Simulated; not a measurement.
# Calculations on RbAu

**1. Relaxation**

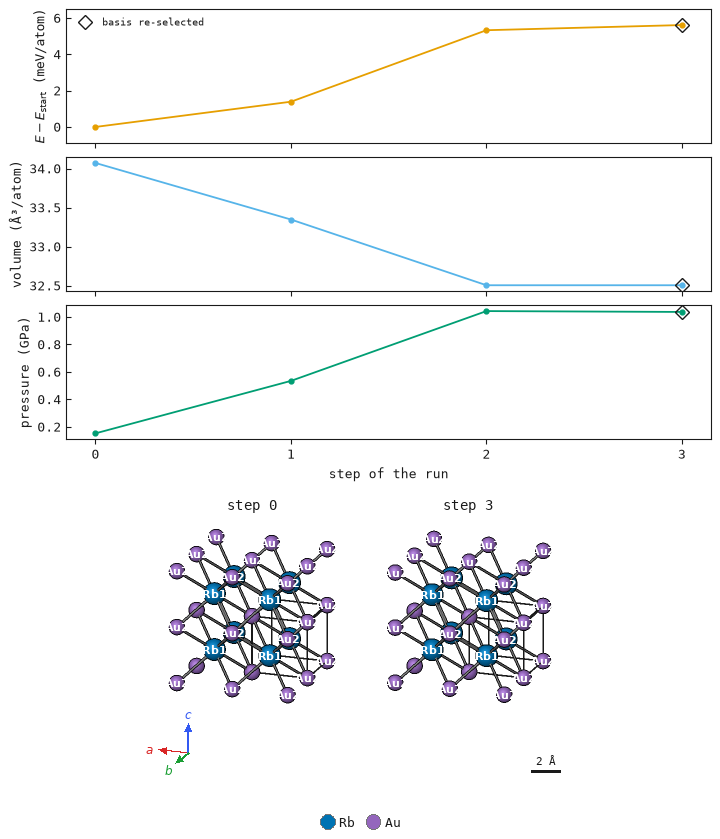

First and last geometry of a relaxation of solid RbAu (set up in Pm-3m), with the history of the run. A ball-and-stick model of the cell of the calculation, repeated 2 × 2 × 2 with one cell outlined, seen from a free direction.

Case: relaxed at 1 GPa.

These are results of DFT r2SCAN, scalar-relativistic, plane waves, PAW, not measurements.

The input:
```yaml
crystal:
  lattice:
    - [4.0845078461, 0.0, 0.0]
    - [0.0, 4.0845078461, 0.0]
    - [0.0, 0.0, 4.0845078461]
  atoms:
    - { symbol: Rb, position: [0.5, 0.5, 0.5] }
    - { symbol: Au, position: [0.0, 0.0, 0.0] }
basis:
  ecutwfc: 500
kpoints:
  mp_grid: { grid: [10, 10, 10] }
hamiltonian:
  xc: r2scan
scf:
  occupations: { method: gaussian, width: 0.02 }
output:
  forces: true
  stress: true
  eigenvalues: true
relax:
  adjacent_minimum: "off"
  f_tol: 0.008
  max_steps: 50
  cell: { stress_tol: 0.08, p_target: 1.0 }
```

Command:
```bash
dft run input.yaml --threads 1 --pin off --max-ram 2560MiB --backend cpu --events-out ev --progress --plain --runs-dir out
```

Q: Did the run converge, and what did it change?

A: It converged. No atom moves by more than 0.005 Å relative to the cell. The volume changes by −4.6 %, with a = b = c 4.085 → 4.021 Å (−1.6 %). Some distances before and after: Rb1–Au2 3.537 → 3.482 Å. The space group stays Pm-3m (No. 221). Over 2 accepted moves (3 points after the start) the energy rises by 5.6 meV per atom. With the target pressure of 1 GPa, the enthalpy E + pV changes by −4.2 meV per atom. All forces vanish by symmetry, so only the cell relaxes. The pressure goes from 0.15 to 1.04 GPa. The SCF was repeated once at an unchanged geometry on a basis and grid sized afresh for the cell, which shifted the energy by 0.3 meV per atom at most. Cost: 35 s on 1 thread of Arm Neoverse V1 (shared host), peak memory 0.49 GiB.

**2. Relaxation**

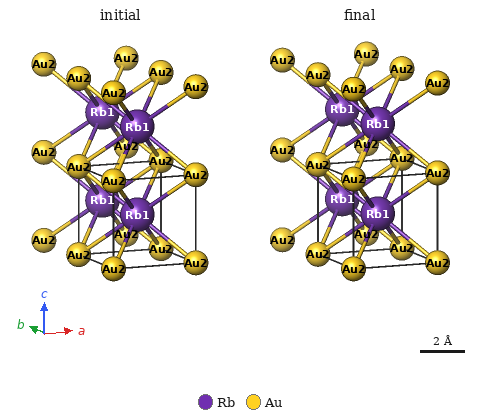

The structure of crystalline RbAu (set up in Pm-3m) before (left) and after (right) a relaxation, at one scale.

A ball-and-stick model of the cell of the calculation, repeated 1 × 2 × 2 with one cell outlined, seen slightly off an axis.

Case: relaxed at -1 GPa.

Theory: DFT r2SCAN, scalar-relativistic, plane waves, PAW. Set-up: plane-wave cutoff 500 eV; k-point mesh 10 × 10 × 10; occupations gaussian; smearing width 0.02 eV; target pressure -1 GPa; no spin polarisation; cell and atoms relaxed; force threshold 0.008 eV/Å; at most 50 steps.

Question: What changed between the two?

Answer: Over 2 accepted moves (3 points after the start) the energy rises by 7.5 meV per atom. With the target pressure of -1 GPa, the enthalpy E + pV changes by −5.7 meV per atom. All forces vanish by symmetry, so only the cell relaxes. The pressure goes from −0.16 to −0.93 GPa. The SCF was repeated once at an unchanged geometry on a basis and grid sized afresh for the cell, which shifted the energy by 0.4 meV per atom at most. The atoms keep their places relative to the cell (all moves are under 0.005 Å). The volume changes by +6.1 %, with a = b = c 4.111 → 4.193 Å (+2.0 %). Some distances before and after: Rb1–Au2 3.560 → 3.631 Å. The space group stays Pm-3m (No. 221). Cost: 41 s on 1 thread of Arm Neoverse V1, on a shared host, peak memory 0.54 GiB.

**3. A change**

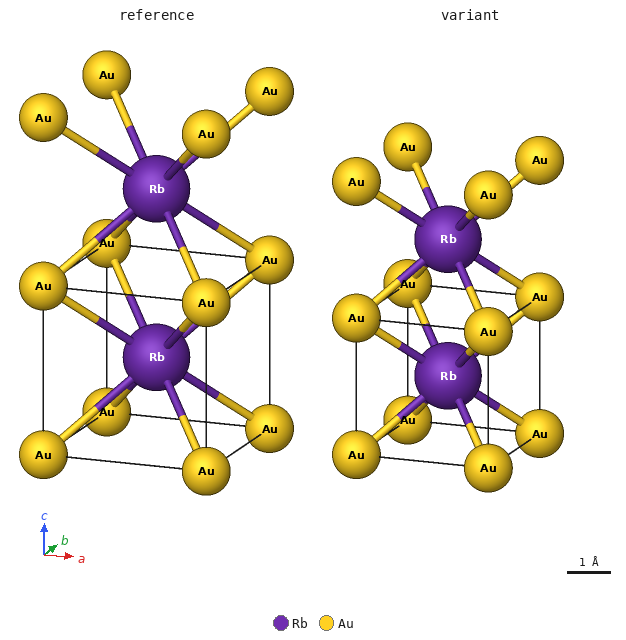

Left: solid RbAu (set up in Pm-3m). Right: the same structure after one change, at the same scale. The picture is a ball-and-stick view of the cell of the calculation, repeated 1 × 1 × 2 with one cell outlined, seen slightly off an axis.

All numbers below come from an electronic-structure code, DFT r2SCAN, scalar-relativistic, plane waves, PAW. Settings: plane-wave cutoff 500 eV; occupations gaussian; no spin polarisation. The k-mesh is chosen for each cell (10×10×10, 12×12×12). Smearing widths differ between the runs.

The crystal is put under a hydrostatic pressure of 50 GPa. Cell and atoms are relaxed at that pressure.

What does the change do?

Answer. The drawn cell changes as follows: a = b = c 4.098 → 3.320 Å (−19.0 %); the volume changes by −46.8 %. The atoms keep their places relative to the cell (all moves are under 0.005 Å). Some distances before and after: Au–Rb 3.549 → 2.875 Å. The space group stays Pm-3m (No. 221). The energy rises by 1328 meV per atom. (The two runs use different k-meshes.) Pressure: 0.0 GPa before, 50.0 GPa after.
